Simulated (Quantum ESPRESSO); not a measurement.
## Band-structure run of EuCd₂As₂ (part 1 of 3)

EuCd₂As₂ (5 atoms in the cell), computed with Kohn-Sham DFT of a periodic cell, PBEsol, SSSP 1.3 efficiency PBE, spin-polarised (Quantum ESPRESSO 7.5).

The structure derives from a Materials Project entry.

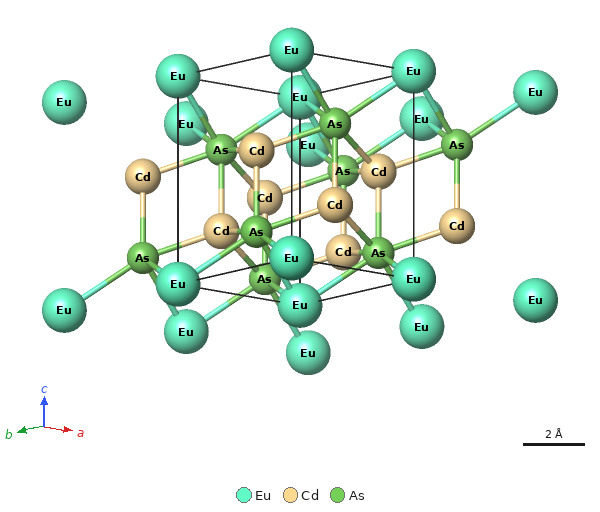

**Figure 1.** The structure as given in the input (ball-and-stick view of the cell of the calculation, repeated 2 × 2 × 1, seen at an oblique angle). An atom can appear more than once, as a periodic image. Near neighbours in the periodic cell (some may lie outside the picture): Eu has 6 As at 3.13 Å; Cd has 4 As at 2.73 to 2.84 Å; As has 4 Cd at 2.73 to 2.84 Å and 3 Eu at 3.13 Å.

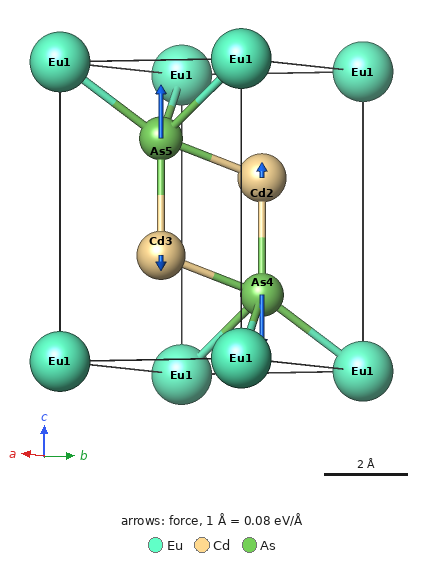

**Figure 2.** Forces on the atoms as blue arrows (ball-and-stick view of the cell of the calculation, seen at an oblique angle; atoms are numbered from 1 in the order of the input). The largest act on As4, As5 (0.11 eV/Å). The geometry is not a stationary point of this energy.

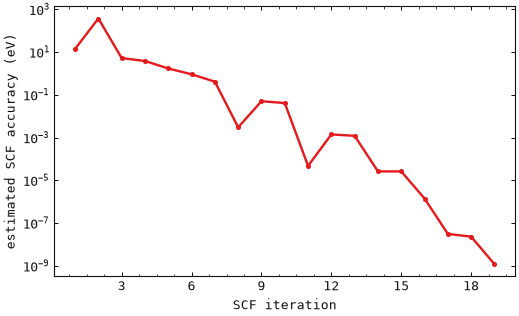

**Figure 3.** Convergence of the self-consistent field: estimated SCF accuracy against the iteration. The field takes 19 iterations in all.

The input that produced these results follows, with the program's output.

The input
```
&CONTROL
  calculation = 'scf'
  prefix = 'pwscf'
  outdir = './tmp'
  pseudo_dir = './pseudo'
  tprnfor = .true.
  tstress = .true.
  disk_io = 'low'
/
&SYSTEM
  ibrav = 0
  celldm(1) = 8
  nat = 5
  ntyp = 3
  ecutwfc = 60
  ecutrho = 480
  nbnd = 38
  input_dft = 'pbesol'
  occupations = 'smearing'
  smearing = 'fd'
  degauss = 0.00367493
  nspin = 2
  starting_magnetization(1) = 0.4118
  starting_magnetization(2) = 0
  starting_magnetization(3) = 0
/
&ELECTRONS
  conv_thr = 1d-09
  electron_maxstep = 120
  mixing_beta = 0.3
/
ATOMIC_SPECIES
Eu   151.9640 Eu.paw.z_17.atompaw.wentzcovitch.v1.2.upf
Cd   112.4140 Cd.pbe-dn-rrkjus_psl.0.3.1.UPF
As    74.9216 As.pbe-n-rrkjus_psl.0.2.UPF
CELL_PARAMETERS alat
  1.0559718350238   0.0000000000000   0.0000000000000
 -0.5279859175119   0.9144984348187   0.0000000000000
  0.0000000000000   0.0000000000000   1.7190760580896
ATOMIC_POSITIONS crystal
Eu     0.0000000000    0.0000000000    0.0000000000
Cd     0.3333333333    0.6666666667    0.6347575000
Cd     0.6666666667    0.3333333333    0.3652425000
As     0.3333333333    0.6666666667    0.2442620500
As     0.6666666667    0.3333333333    0.7557379500
K_POINTS automatic
7 7 4 0 0 0
```

File bands.in
```
&CONTROL
  calculation = 'bands'
  prefix = 'pwscf'
  outdir = './tmp'
  pseudo_dir = './pseudo'
  disk_io = 'low'
  verbosity = 'high'
/
&SYSTEM
  ibrav = 0
  celldm(1) = 8
  nat = 5
  ntyp = 3
  ecutwfc = 60
  ecutrho = 480
  nbnd = 38
  input_dft = 'pbesol'
  occupations = 'smearing'
  smearing = 'fd'
  degauss = 0.00367493
  nspin = 2
  starting_magnetization(1) = 0.4118
  starting_magnetization(2) = 0
  starting_magnetization(3) = 0
/
&ELECTRONS
  conv_thr = 1d-08
  electron_maxstep = 120
  mixing_beta = 0.3
  diago_full_acc = .true.
  startingwfc = 'random'
/
ATOMIC_SPECIES
Eu   151.9640 Eu.paw.z_17.atompaw.wentzcovitch.v1.2.upf
Cd   112.4140 Cd.pbe-dn-rrkjus_psl.0.3.1.UPF
As    74.9216 As.pbe-n-rrkjus_psl.0.2.UPF
CELL_PARAMETERS alat
  1.0559718350238   0.0000000000000   0.0000000000000
 -0.5279859175119   0.9144984348187   0.0000000000000
  0.0000000000000   0.0000000000000   1.7190760580896
ATOMIC_POSITIONS crystal
Eu     0.0000000000    0.0000000000    0.0000000000
Cd     0.3333333333    0.6666666667    0.6347575000
Cd     0.6666666667    0.3333333333    0.3652425000
As     0.3333333333    0.6666666667    0.2442620500
As     0.6666666667    0.3333333333    0.7557379500
K_POINTS crystal
60
 0.0000000000  0.0000000000  0.0000000000 1
 0.0714285714  0.0000000000  0.0000000000 1
 0.1428571429  0.0000000000  0.0000000000 1
 0.2142857143  0.0000000000  0.0000000000 1
 0.2857142857  0.0000000000  0.0000000000 1
 0.3571428571  0.0000000000  0.0000000000 1
 0.4285714286  0.0000000000  0.0000000000 1
 0.5000000000  0.0000000000  0.0000000000 1
 0.4583333333  0.0833333333  0.0000000000 1
 0.4166666667  0.1666666667  0.0000000000 1
 0.3750000000  0.2500000000  0.0000000000 1
 0.3333333333  0.3333333333  0.0000000000 1
 0.2962962963  0.2962962963  0.0000000000 1
 0.2592592593  0.2592592593  0.0000000000 1
 0.2222222222  0.2222222222  0.0000000000 1
 0.1851851852  0.1851851852  0.0000000000 1
 0.1481481481  0.1481481481  0.0000000000 1
 0.1111111111  0.1111111111  0.0000000000 1
 0.0740740741  0.0740740741  0.0000000000 1
 0.0370370370  0.0370370370  0.0000000000 1
 0.0000000000  0.0000000000  0.0000000000 1
 0.0000000000  0.0000000000  0.1250000000 1
 0.0000000000  0.0000000000  0.2500000000 1
 0.0000000000  0.0000000000  0.3750000000 1
 0.0000000000  0.0000000000  0.5000000000 1
 0.0625000000  0.0000000000  0.5000000000 1
 0.1250000000  0.0000000000  0.5000000000 1
 0.1875000000  0.0000000000  0.5000000000 1
 0.2500000000  0.0000000000  0.5000000000 1
 0.3125000000  0.0000000000  0.5000000000 1
 0.3750000000  0.0000000000  0.5000000000 1
 0.4375000000  0.0000000000  0.5000000000 1
 0.5000000000  0.0000000000  0.5000000000 1
 0.4666666667  0.0666666667  0.5000000000 1
 0.4333333333  0.1333333333  0.5000000000 1
 0.4000000000  0.2000000000  0.5000000000 1
 0.3666666667  0.2666666667  0.5000000000 1
 0.3333333333  0.3333333333  0.5000000000 1
 0.3030303030  0.3030303030  0.5000000000 1
 0.2727272727  0.2727272727  0.5000000000 1
 0.2424242424  0.2424242424  0.5000000000 1
 0.2121212121  0.2121212121  0.5000000000 1
 0.1818181818  0.1818181818  0.5000000000 1
 0.1515151515  0.1515151515  0.5000000000 1
 0.1212121212  0.1212121212  0.5000000000 1
 0.0909090909  0.0909090909  0.5000000000 1
 0.0606060606  0.0606060606  0.5000000000 1
 0.0303030303  0.0303030303  0.5000000000 1
 0.0000000000  0.0000000000  0.5000000000 1
 0.5000000000  0.0000000000  0.5000000000 1
 0.5000000000  0.0000000000  0.4000000000 1
 0.5000000000  0.0000000000  0.3000000000 1
 0.5000000000  0.0000000000  0.2000000000 1
 0.5000000000  0.0000000000  0.1000000000 1
 0.5000000000  0.0000000000  0.0000000000 1
 0.3333333333  0.3333333333  0.0000000000 1
 0.3333333333  0.3333333333  0.1250000000 1
 0.3333333333  0.3333333333  0.2500000000 1
 0.3333333333  0.3333333333  0.3750000000 1
 0.3333333333  0.3333333333  0.5000000000 1
```

Run as:
```bash
OMP_NUM_THREADS=1 mpirun -n 2 pw.x -nk 2 -in pw.in > pw.out
OMP_NUM_THREADS=1 mpirun -n 2 pw.x -nk 2 -in bands.in > bands.out
```

What the program printed
```
This program is part of the open-source Quantum ESPRESSO suite
     for quantum simulation of materials; please cite
         "P. Giannozzi et al., J. Phys.:Condens. Matter 21 395502 (2009);
         "P. Giannozzi et al., J. Phys.:Condens. Matter 29 465901 (2017);
         "P. Giannozzi et al., J. Chem. Phys. 152 154105 (2020);
          URL
     in publications or presentations arising from this work. More details at

     file Eu.paw.z_17.atompaw.wentzcovitch.v1.2.upf: wavefunction(s)  6S 0P 5D 0D 4F 0F renormalized
     file Cd.pbe-dn-rrkjus_psl.0.3.1.UPF: wavefunction(s)  4D renormalized

     IMPORTANT: XC functional enforced from input :
     Exchange-correlation= PBESOL
                           (   1   4  10   8   0   0   0)
     Any further DFT definition will be discarded
     Please, verify this is what you really want

     Message from routine setup:
     using ibrav=0 with symmetry is DISCOURAGED, use correct ibrav instead

     K-points division:     npool     =       2
     Subspace diagonalization in iterative solution of the eigenvalue problem:
     a serial algorithm will be used

     G-vector sticks info
     --------------------
     sticks:   dense  smooth     PW     G-vecs:    dense   smooth      PW
     Sum        2347    1177    337               150821    53383    8053

     Using Slab Decomposition

     bravais-lattice index     =            0
     lattice parameter (alat)  =       8.0000  a.u.
     unit-cell volume          =     849.9637 (a.u.)^3
     number of atoms/cell      =            5
     number of atomic types    =            3
     number of electrons       =        51.00
     number of Kohn-Sham states=           38
     kinetic-energy cutoff     =      60.0000  Ry
     charge density cutoff     =     480.0000  Ry
     scf convergence threshold =      1.0E-09
     mixing beta               =       0.3000
     number of iterations used =            8  plain     mixing
     Exchange-correlation= PBESOL
                           (   1   4  10   8   0   0   0)

     celldm(1)=   8.000000  celldm(2)=   0.000000  celldm(3)=   0.000000
     celldm(4)=   0.000000  celldm(5)=   0.000000  celldm(6)=   0.000000

     crystal axes: (cart. coord. in units of alat)
               a(1) = (   1.055972   0.000000   0.000000 )
               a(2) = (  -0.527986   0.914498   0.000000 )
               a(3) = (   0.000000   0.000000   1.719076 )

     reciprocal axes: (cart. coord. in units 2 pi/alat)
               b(1) = (  0.946995  0.546748 -0.000000 )
               b(2) = (  0.000000  1.093496  0.000000 )
               b(3) = (  0.000000 -0.000000  0.581708 )

     PseudoPot. # 1 for Eu read from file:
     Eu.paw.z_17.atompaw.wentzcovitch.v1.2.upf
     Pseudo is Projector augmented-wave + core cor, Zval = 17.0
     Generated using ATOMPAW code
     Shape of augmentation charge: BESSEL
     Using radial grid of 1109 points,  8 beta functions with:
                l(1) =   0
                l(2) =   0
                l(3) =   1
                l(4) =   1
                l(5) =   2
                l(6) =   2
                l(7) =   3
                l(8) =   3
     Q(r) pseudized with 0 coefficients

     PseudoPot. # 2 for Cd read from file:
     Cd.pbe-dn-rrkjus_psl.0.3.1.UPF
     Pseudo is Ultrasoft + core correction, Zval = 12.0
     Generated using "atomic" code by A. Dal Corso  v.5.0.99 svn rev. 10869
     Using radial grid of 1239 points,  6 beta functions with:
                l(1) =   0
                l(2) =   0
                l(3) =   1
                l(4) =   1
                l(5) =   2
                l(6) =   2
     Q(r) pseudized with 0 coefficients

     PseudoPot. # 3 for As read from file:
     As.pbe-n-rrkjus_psl.0.2.UPF
     Pseudo is Ultrasoft + core correction, Zval =  5.0
     Generated using "atomic" code by A. Dal Corso  v.5.0.99 svn rev. 10869
     Using radial grid of 1209 points,  4 beta functions with:
                l(1) =   0
                l(2) =   0
                l(3) =   1
                l(4) =   1
     Q(r) pseudized with 0 coefficients

     atomic species   valence    mass     pseudopotential
     Eu               17.00   151.96400     Eu( 1.00)
     Cd               12.00   112.41400     Cd( 1.00)
     As                5.00    74.92160     As( 1.00)

     Starting magnetic structure
     atomic species   magnetization
     Eu              0.412
     Cd              0.000
     As              0.000

     12 Sym. Ops., with inversion, found

   Cartesian axes

     site n.     atom                  positions (alat units)
         1        Eu     tau(   1) = (   0.0000000   0.0000000   0.0000000  )
         2        Cd     tau(   2) = (  -0.0000000   0.6096656   1.0911964  )
         3        Cd     tau(   3) = (   0.5279859   0.3048328   0.6278796  )
         4        As     tau(   4) = (  -0.0000000   0.6096656   0.4199050  )
         5        As     tau(   5) = (   0.5279859   0.3048328   1.2991710  )

     number of k points=    28  Fermi-Dirac smearing, width (Ry)=  0.0037
                       cart. coord. in units 2pi/alat
        k(    1) = (   0.0000000   0.0000000   0.0000000), wk =   0.0051020
        k(    2) = (   0.0000000   0.0000000   0.1454270), wk =   0.0102041
        k(    3) = (   0.0000000   0.0000000  -0.2908539), wk =   0.0051020
        k(    4) = (   0.0000000   0.1562137   0.0000000), wk =   0.0306122
        k(    5) = (   0.0000000   0.1562137   0.1454270), wk =   0.0306122
        k(    6) = (   0.0000000   0.1562137  -0.2908539), wk =   0.0306122
        k(    7) = (   0.0000000   0.3124273   0.0000000), wk =   0.0306122
        k(    8) = (   0.0000000   0.3124273   0.1454270), wk =   0.0306122
        k(    9) = (   0.0000000   0.3124273  -0.2908539), wk =   0.0306122
        k(   10) = (   0.0000000   0.4686410   0.0000000), wk =   0.0306122
        k(   11) = (   0.0000000   0.4686410   0.1454270), wk =   0.0306122
        k(   12) = (   0.0000000   0.4686410  -0.2908539), wk =   0.0306122
        k(   13) = (   0.1352850   0.2343205   0.0000000), wk =   0.0306122
        k(   14) = (   0.1352850   0.2343205   0.1454270), wk =   0.0612245
        k(   15) = (   0.1352850   0.2343205  -0.2908539), wk =   0.0306122
        k(   16) = (   0.1352850   0.3905341   0.0000000), wk =   0.0612245
        k(   17) = (   0.1352850   0.3905341   0.1454270), wk =   0.0612245
        k(   18) = (   0.1352850   0.3905341  -0.2908539), wk =   0.0612245
        k(   19) = (   0.1352850   0.5467478   0.0000000), wk =   0.0306122
        k(   20) = (   0.1352850   0.5467478   0.1454270), wk =   0.0612245
        k(   21) = (   0.1352850   0.5467478  -0.2908539), wk =   0.0306122
        k(   22) = (   0.2705700   0.4686410   0.0000000), wk =   0.0306122
        k(   23) = (   0.2705700   0.4686410   0.1454270), wk =   0.0612245
        k(   24) = (   0.2705700   0.4686410  -0.2908539), wk =   0.0306122
        k(   25) = (   0.0000000   0.1562137  -0.1454270), wk =   0.0306122
        k(   26) = (   0.0000000   0.3124273  -0.1454270), wk =   0.0306122
        k(   27) = (   0.0000000   0.4686410  -0.1454270), wk =   0.0306122
        k(   28) = (  -0.1352850   0.3905341  -0.1454270), wk =   0.0612245

     Dense  grid:   150821 G-vectors     FFT dimensions: (  60,  60,  96)

     Smooth grid:    53383 G-vectors     FFT dimensions: (  45,  45,  72)

     Generating pointlists ...
     new r_m :   0.3054 (alat units)  2.4429 (a.u.) for type    1
     new r_m :   0.2657 (alat units)  2.1257 (a.u.) for type    2
     new r_m :   0.2657 (alat units)  2.1257 (a.u.) for type    3

     Initial potential from superposition of free atoms

     starting charge      50.9850, renormalised to      51.0000
     Starting wfcs are   58 randomized atomic wfcs
     Checking if some PAW data can be deallocated...

     Self-consistent Calculation

     iteration #  1     ecut=    60.00 Ry     beta= 0.30
     Davidson diagonalization with overlap
     ethr =  1.00E-02,  avg # of iterations =  2.3

     total energy              =    -914.77371433 Ry
     estimated scf accuracy    <       1.02678364 Ry

     total magnetization       =     6.75 Bohr mag/cell
     absolute magnetization    =     6.99 Bohr mag/cell

     iteration #  2     ecut=    60.00 Ry     beta= 0.30
     Davidson diagonalization with overlap
     ethr =  2.01E-03,  avg # of iterations =  3.9

     total energy              =    -913.01736031 Ry
     estimated scf accuracy    <      26.94359723 Ry

     total magnetization       =     0.92 Bohr mag/cell
     absolute magnetization    =     1.12 Bohr mag/cell

     iteration #  3     ecut=    60.00 Ry     beta= 0.30
     Davidson diagonalization with overlap
     ethr =  2.01E-03,  avg # of iterations =  2.5

     total energy              =    -915.32737478 Ry
     estimated scf accuracy    <       0.37856986 Ry

     total magnetization       =     7.00 Bohr mag/cell
     absolute magnetization    =     7.35 Bohr mag/cell

     iteration #  4     ecut=    60.00 Ry     beta= 0.30
     Davidson diagonalization with overlap
     ethr =  7.42E-04,  avg # of iterations =  1.2

     total energy              =    -915.32847364 Ry
     estimated scf accuracy    <       0.27880119 Ry

     total magnetization       =     7.00 Bohr mag/cell
     absolute magnetization    =     7.34 Bohr mag/cell

     iteration #  5     ecut=    60.00 Ry     beta= 0.30
     Davidson diagonalization with overlap
     ethr =  5.47E-04,  avg # of iterations =  1.3

     total energy              =    -915.31663201 Ry
     estimated scf accuracy    <       0.12852059 Ry

     total magnetization       =     6.99 Bohr mag/cell
     absolute magnetization    =     7.25 Bohr mag/cell

     iteration #  6     ecut=    60.00 Ry     beta= 0.30
     Davidson diagonalization with overlap
     ethr =  2.52E-04,  avg # of iterations =  1.6

     total energy              =    -915.30930864 Ry
     estimated scf accuracy    <       0.06688426 Ry

     total magnetization       =     6.99 Bohr mag/cell
     absolute magnetization    =     7.20 Bohr mag/cell
```

Timing: the PBEsol band structure behind this (5 atoms in its input) needed 14 min (wall time) on 2 MPI ranks of Intel Xeon Platinum 8488C (Sapphire Rapids). The host was shared, so the time is rough.
